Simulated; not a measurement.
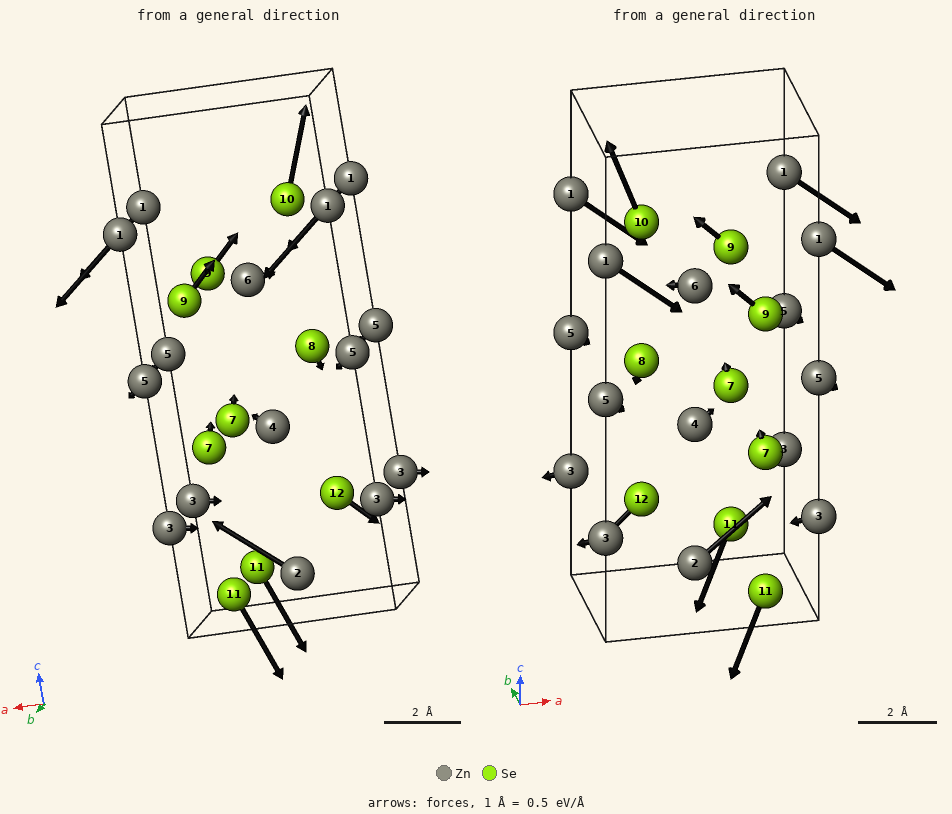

An orthographic spheres-only view of the structure, from two general directions. The wireframe shows the simulation cell. The arrows are the computed forces on the atoms.

System: ZnSe. The calculation used an electronic-structure code, DFT PBE, scalar-relativistic, plane waves, PAW, with a basis cut at 420 eV, 5×7×3 k-mesh, Gaussian smearing of 0.05 eV, no spin polarisation.

> Is the structure at a minimum of the energy?

No. The atoms still feel forces of up to about 1.1 eV/Å, far above a usual threshold of 0.01 to 0.03 eV/Å.

> Which atom carries the strongest force?

Zn1, Zn2, Se10 and Se11, about 1.1 eV/Å.

The initial geometry was a structure as deposited in the Crystallography Open Database. The crystal was then opened or pressed together across a cut. The program was used for an electronic-structure calculation on it.

Run time: the PBE single point behind this (12 atoms in its input) took 72 s of wall time on 2 threads of Arm Neoverse V2, with a peak memory of 0.94 GiB. The host was shared, and the program was a development build.
